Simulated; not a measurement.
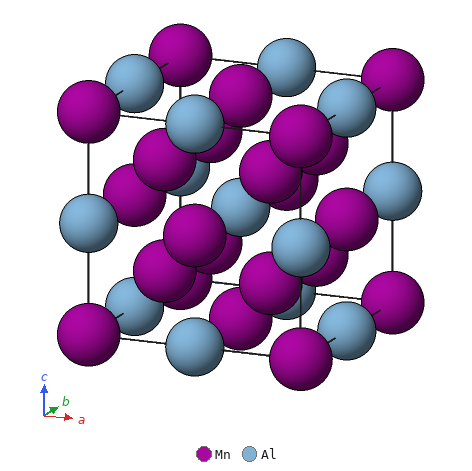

This spheres-only model is shown slightly off an axis. The box is the conventional unit cell; atoms on or close to its faces, edges and corners are drawn wherever they repeat.

The lattice constants are a = 5.57 Å, b = 5.57 Å, c = 5.57 Å, α = 90.00°, β = 90.00°, γ = 90.00°.

The composition is Mn₃Al.

Question: To which lattice type does it belong?

Answer: Face-centred cubic.

Question: Name the space group.

Answer: Fm-3m (No. 225), with Mn on 8c, Mn on 4a and Al on 4b.

Question: Which textbook structure type do you recognise?

Answer: D0₃ (BiF₃ or Fe₃Al type).

Source of the structure: a structure listed in the Materials Project. The cell was then strained or its atoms displaced on purpose. It was run through an electronic-structure code as a DFT input.

At this level of theory the cell isn't at rest (compressed, at 11 GPa), so its distances can differ from those at equilibrium, the more so the softer the solid.

Timing: a run of the PBEsol single point behind this (4 atoms in its input) needed 12 s of wall time on one thread of Intel Xeon 6975P-C (Granite Rapids), with a peak memory of 0.51 GiB. The host was shared, and the program was a development build.
